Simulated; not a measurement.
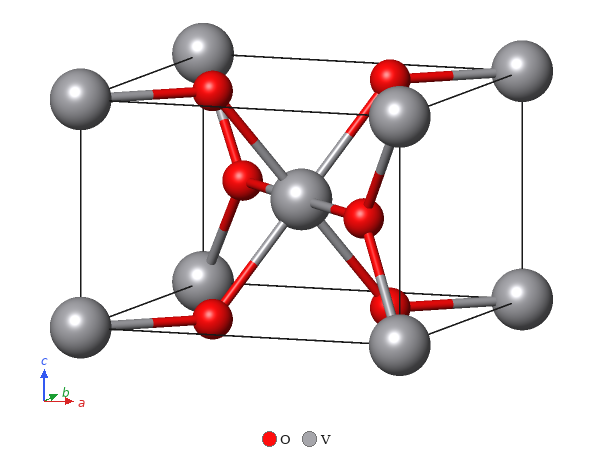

A ball-and-stick rendering, viewed slightly off an axis. The unit cell is drawn as a box. Cell: a = 4.48 Å, b = 4.48 Å, c = 3.02 Å, α = 90.00°, β = 90.00°, γ = 90.00°.

The model was built from a measured structure from the Crystallography Open Database. The cell was then strained or its atoms displaced on purpose. It went into a calculation with the program.

### Describe the crystal.

The solid is VO$_{2}$. Strictly the space group is Pm (No. 6, within 0.01 Å). It is a distorted form of a primitive tetragonal structure, space group P4_2/mnm (No. 136) within 0.25 Å: rutile. The cell has 6 atoms, namely 2 V, 4 O. Each O has three V at about 1.9 to 2.0 Å. The neighbours of V are six O in a distorted octahedral arrangement at about 1.9 to 2.0 Å. Some metal-metal contacts may not be counted. The bonds build a three-dimensional framework.

Level of theory: DFT PBE+U, scalar-relativistic, plane waves, PAW. Settings were plane waves to 420 eV, k-points on a 6×6×6 grid, Gaussian smearing of 0.05 eV, U_eff = 3.25 eV on V d, collinear spins.

### Which atoms carry magnetic moments in this run, and how do they order?

The state reached is ferromagnetic. Sizes: V 0.9 μB; net moment 2.0 μB in the run's cell of 6 atoms.

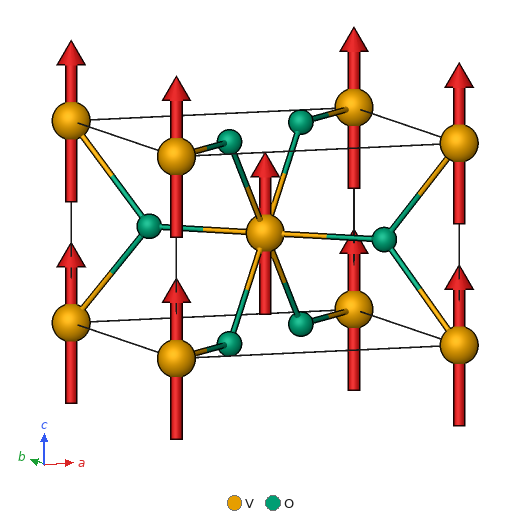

Site moments above 0.25 μB as arrows, small induced ones on non-metal atoms left out (red along the largest or up, blue against, purple across). The run's cell of 6 atoms is drawn, so axes and origin can differ from the first picture.

### What is the electronic character?

A semiconductor at this level, with a gap of 0.87 eV on the k-mesh.

### Is this the optimised geometry for these settings?

No. The largest force is 0.59 eV/Å, on O. The pressure is 0.1 GPa, close to zero. The stress isn't hydrostatic: its largest component is 0.5 GPa in size.

The PBE+U single point behind this (6 atoms in its input) took 12 s of wall time on 4 threads of Arm Neoverse V2, with a peak memory of 0.57 GiB. Launch command: `dft run input.yaml --threads 4 --pin off --max-ram 7168MiB --backend cpu --events-out ev --progress --plain --runs-dir out`. The host was shared, so the time is rough. The program was a development build.
